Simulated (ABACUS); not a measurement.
## Geometry relaxation, with input and output: AgRh (part 2 of 3)

AgRh (P-6m2, 2 atoms in the cell); Kohn-Sham DFT of a periodic cell, PBE, PseudoDojo NC SR 0.4.1 PBE standard, no spin polarisation (ABACUS 3.10.1); cutoff 1210.91 eV, 8×8×4 k-mesh, fermi-dirac of 0.05 eV. The structure derives from a Materials Project entry. It belongs to a series of runs on one base structure; here: pressure_kbar = 0.

Geometry of the input (Å; fractional positions):
```
2.7776  0.0000  0.0000
-1.3888  2.4055  0.0000
0.0000  0.0000  4.8086
Ag 0.0000  0.0000  0.5000
Rh 0.6667  0.3333  0.0000
```

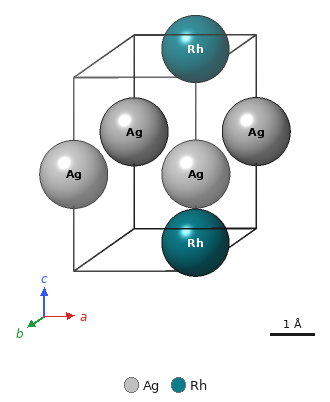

Figure 1. The starting structure (spheres-only view of the cell of the calculation, seen at an oblique angle). An atom can appear more than once, as a periodic image.

What the program printed, continued:
```
[... K-POINTS CARTESIAN COORDINATES: 8 rows ...]

[... K-POINTS DIRECT COORDINATES: 8 rows ...]

 SETUP PLANE WAVES FOR WAVE FUNCTIONS
     energy cutoff for wavefunc (unit:Ry) = 89
              fft grid for wave functions = [ 32, 32, 60 ]
                    number of plane waves = 4393
                         number of sticks = 211

 PARALLEL PW FOR WAVE FUNCTIONS
     PROC   COLUMNS(POT)             PW
        1            211           4393
 --------------- sum -------------------
        1            211           4393

 SETUP NONLOCAL PSEUDOPOTENTIALS IN PLANE WAVE BASIS
 Ag non-local projectors:
 projector 1 L=0
 projector 2 L=0
 projector 3 L=1
 projector 4 L=1
 projector 5 L=2
 projector 6 L=2
 Rh non-local projectors:
 projector 1 L=0
 projector 2 L=0
 projector 3 L=1
 projector 4 L=1
 projector 5 L=2
 projector 6 L=2
      TOTAL NUMBER OF NONLOCAL PROJECTORS = 36

 Init Non-Local PseudoPotential table :
 Init Non-Local-Pseudopotential done.

                                     npwx = 3092

 Make real space PAO into reciprocal space.
       max mesh points in Pseudopotential = 701
     dq(describe PAO in reciprocal space) = 0.01
                                    max q = 1894

 number of pseudo atomic orbitals for Ag is 4
WARNING: norm of atomic wavefunction # 3 of atomic type Ag is 0.999964, renormalized
WARNING: norm of atomic wavefunction # 4 of atomic type Ag is 0.994037, renormalized

 number of pseudo atomic orbitals for Rh is 4
WARNING: norm of atomic wavefunction # 3 of atomic type Rh is 0.999879, renormalized
WARNING: norm of atomic wavefunction # 4 of atomic type Rh is 0.992569, renormalized

 -------------------------------------------
 STEP OF RELAXATION : 1
 -------------------------------------------
                                 init_chg = atomic

 PW ALGORITHM --------------- ION=   1  ELEC=   1--------------------------------
 Notice: Threshold on eigenvalues was too large.
 hsover_error=0.36 > DRHO=0.20749
 Origin diag ethr = 0.01
 New diag ethr = 0.00057636

 Density error is 0.212235105792
                          Error Threshold = 0.000576359967398
----------------------------------------------------------
     Energy           Rydberg                 eV
----------------------------------------------------------
 E_KohnSham     -544.4922605088      -7408.1972598203
 E_Harris       -552.2481372943      -7513.7213770889
 E_Fermi        1.3871018143         18.8724883800
----------------------------------------------------------

 PW ALGORITHM --------------- ION=   1  ELEC=   2--------------------------------

 Density error is 0.143131887603
                          Error Threshold = 0.000589541960533
----------------------------------------------------------
     Energy           Rydberg                 eV
----------------------------------------------------------
 E_KohnSham     -544.5454827379      -7408.9213853965
 E_Harris       -539.6093834109      -7341.7623086543
 E_Fermi        1.3379537671         18.2037948931
----------------------------------------------------------

 PW ALGORITHM --------------- ION=   1  ELEC=   3--------------------------------

 Density error is 0.0213001912426
                          Error Threshold = 0.000397588576674
----------------------------------------------------------
     Energy           Rydberg                 eV
----------------------------------------------------------
 E_KohnSham     -544.5711717132      -7409.2709018354
 E_Harris       -544.1869869471      -7404.0437999320
 E_Fermi        1.3219929370         17.9866366593
----------------------------------------------------------

 PW ALGORITHM --------------- ION=   1  ELEC=   4--------------------------------

 Density error is 0.00657444828234
                          Error Threshold = 5.91671978961e-05
----------------------------------------------------------
     Energy           Rydberg                 eV
----------------------------------------------------------
 E_KohnSham     -544.5760407404      -7409.3371483495
 E_Harris       -544.8309681781      -7412.8056140784
 E_Fermi        1.3505170315         18.3747268740
----------------------------------------------------------

 PW ALGORITHM --------------- ION=   1  ELEC=   5--------------------------------

 Density error is 8.25850758198e-06
                          Error Threshold = 1.82623563398e-05
----------------------------------------------------------
     Energy           Rydberg                 eV
----------------------------------------------------------
 E_KohnSham     -544.5769030458      -7409.3488806170
 E_Harris       -544.5910237594      -7409.5410027815
 E_Fermi        1.3392425540         18.2213297387
----------------------------------------------------------

 PW ALGORITHM --------------- ION=   1  ELEC=   6--------------------------------

 Density error is 9.80469501108e-07
                          Error Threshold = 2.29402988388e-08
----------------------------------------------------------
     Energy           Rydberg                 eV
----------------------------------------------------------
 E_KohnSham     -544.5769088428      -7409.3489594892
 E_Harris       -544.5799229089      -7409.3899679620
 E_Fermi        1.3391809957         18.2204921943
----------------------------------------------------------

 PW ALGORITHM --------------- ION=   1  ELEC=   7--------------------------------

 Density error is 8.09820539385e-08
                          Error Threshold = 2.72352639197e-09
----------------------------------------------------------
     Energy           Rydberg                 eV
----------------------------------------------------------
 E_KohnSham     -544.5769090015      -7409.3489616478
 E_Harris       -544.5757008736      -7409.3325242248
 E_Fermi        1.3391986914         18.2207329570
----------------------------------------------------------

 PW ALGORITHM --------------- ION=   1  ELEC=   8--------------------------------

 Density error is 1.56029164277e-09
                          Error Threshold = 2.24950149829e-10
----------------------------------------------------------
     Energy           Rydberg                 eV
----------------------------------------------------------
 E_KohnSham     -544.5769090132      -7409.3489618066
 E_KS(sigma->0) -544.5758231753      -7409.3341882248
 E_Harris       -544.5769940130      -7409.3501182887
 E_band         -25.6673787859       -349.2226042122
 E_one_elec     -179.8908906853      -2447.5411316157
 E_Hartree      112.1533556909       1525.9246872168
 E_xc           -84.1166633739       -1144.4659186325
 E_Ewald        -392.7205389692      -5343.2370516115
 E_entropy(-TS) -0.0021716757        -0.0295471638
 E_descf        0.0000000000         0.0000000000
 E_exx          0.0000000000         0.0000000000
 E_Fermi        1.3391857697         18.2205571488
----------------------------------------------------------

 charge density convergence is achieved
 final etot is -7409.3489618 eV
 EFERMI = 18.220557149 eV

 STATE ENERGY(eV) AND OCCUPATIONS    NSPIN == 1
[... levels at 8 further k points ...]

------------------------------------------------------------------------------------------
 TOTAL-FORCE (eV/Angstrom)
------------------------------------------------------------------------------------------
                       Ag1         0.0000000000         0.0000000000         0.0000000000
                       Rh1         0.0000000000         0.0000000000         0.0000000000
------------------------------------------------------------------------------------------

----------------------------------------------------------------
 TOTAL-STRESS (KBAR)
----------------------------------------------------------------
       -15.8093887698        -0.0000000000         0.0000000000
         0.0000000000       -15.8093887691        -0.0000000000
         0.0000000000        -0.0000000000       -32.7945104599
----------------------------------------------------------------
 TOTAL-PRESSURE: -21.471096 KBAR

 Largest gradient in force is 0.000000 eV/A.
 Threshold is 0.005000 eV/A.

 Largest gradient in stress is 32.794510 kbar.
 Threshold is 0.500000 kbar.

 Relaxation is not converged yet!
DIRECT COORDINATES
    atom                   x                   y                   z     mag                  vx                  vy                  vz
taud_Ag1            0.0000000000        0.0000000000        0.5000000000  0.0000        0.0000000000        0.0000000000        0.0000000000
taud_Rh1            0.6666666667        0.3333333333        0.0000000000  0.0000        0.0000000000        0.0000000000        0.0000000000

                          Volume (Bohr^3) = 209.879943
                             Volume (A^3) = 31.100962

 Lattice vectors: (Cartesian coordinate: in unit of a_0)
            +2.755574           -0.000000           +0.000000
            -1.377787           +2.386397           +0.000000
            +0.000000           +0.000000           +4.729546
 Reciprocal vectors: (Cartesian coordinate: in unit of 2 pi/a_0)
            +0.362901           +0.209521           -0.000000
            +0.000000           +0.419042           -0.000000
            -0.000000           -0.000000           +0.211437

 -------------------------------------------
 STEP OF RELAXATION : 2
 -------------------------------------------

[... set-up of the moved cell ...]

 PW ALGORITHM --------------- ION=   2  ELEC=   1--------------------------------
 Notice: Threshold on eigenvalues was too large.
 hsover_error=0.360000 > DRHO=0.000262
 Origin diag ethr = 0.010000
 New diag ethr = 0.000001

 Density error is 0.000073314170
                          Error Threshold = 0.000000726908
----------------------------------------------------------
     Energy           Rydberg                 eV
----------------------------------------------------------
 E_KohnSham     -544.5768480658      -7409.3481325745
 E_Harris       -544.6000382049      -7409.6636506044
 E_Fermi        1.3971823519         19.0096411303
----------------------------------------------------------

[... 3 further cycles ...]
 PW ALGORITHM --------------- ION=   2  ELEC=   5--------------------------------

 Density error is 0.000000007437
                          Error Threshold = 0.000000000605
----------------------------------------------------------
     Energy           Rydberg                 eV
----------------------------------------------------------
 E_KohnSham     -544.5768832961      -7409.3486119080
 E_KS(sigma->0) -544.5758422069      -7409.3344471623
 E_Harris       -544.5760714700      -7409.3375664468
 E_band         -23.7972290635       -323.7779118744
 E_one_elec     -173.0523239399      -2354.4976577246
 E_Hartree      109.7004321352       1492.5509501013
 E_xc           -84.1614936710       -1145.0758661168
 E_Ewald        -397.0614156419      -5402.2977086766
 E_entropy(-TS) -0.0020821785        -0.0283294914
 E_descf        0.0000000000         0.0000000000
 E_exx          0.0000000000         0.0000000000
 E_Fermi        1.3977498354         19.0173621400
----------------------------------------------------------

 charge density convergence is achieved
 final etot is -7409.34861190805 eV
 EFERMI = 19.01736213995 eV

 STATE ENERGY(eV) AND OCCUPATIONS    NSPIN == 1
[... levels at 8 further k points ...]

------------------------------------------------------------------------------------------
 TOTAL-FORCE (eV/Angstrom)
------------------------------------------------------------------------------------------
                       Ag1         0.0000000000         0.0000000000         0.0000000000
                       Rh1         0.0000000000         0.0000000000         0.0000000000
------------------------------------------------------------------------------------------

----------------------------------------------------------------
 TOTAL-STRESS (KBAR)
----------------------------------------------------------------
        32.7532290368        -0.0000000000         0.0000000000
         0.0000000000        32.7532290355         0.0000000000
         0.0000000000         0.0000000000        22.9072591343
----------------------------------------------------------------
 TOTAL-PRESSURE: 29.471239 KBAR

 Largest gradient in force is 0.000000 eV/A.
 Threshold is 0.005000 eV/A.

 Largest gradient in stress is 32.753229 kbar.
 Threshold is 0.500000 kbar.

 Relaxation is not converged yet!
DIRECT COORDINATES
    atom                   x                   y                   z     mag                  vx                  vy                  vz
taud_Ag1            0.0000000000        0.0000000000        0.5000000000  0.0000        0.0000000000        0.0000000000        0.0000000000
taud_Rh1            0.6666666667        0.3333333333        0.0000000000  0.0000        0.0000000000        0.0000000000        0.0000000000

                          Volume (Bohr^3) = 213.356708
                             Volume (A^3) = 31.616164

 Lattice vectors: (Cartesian coordinate: in unit of a_0)
            +2.766672           -0.000000           -0.000000
            -1.383336           +2.396008           +0.000000
            +0.000000           +0.000000           +4.769400
 Reciprocal vectors: (Cartesian coordinate: in unit of 2 pi/a_0)
            +0.361445           +0.208680           -0.000000
            +0.000000           +0.417361           -0.000000
            +0.000000           -0.000000           +0.209670

 -------------------------------------------
 STEP OF RELAXATION : 3
 -------------------------------------------

[... set-up of the moved cell ...]

 PW ALGORITHM --------------- ION=   3  ELEC=   1--------------------------------
 Notice: Threshold on eigenvalues was too large.
 hsover_error=0.360000 > DRHO=0.000264
 Origin diag ethr = 0.010000
 New diag ethr = 0.000001
```
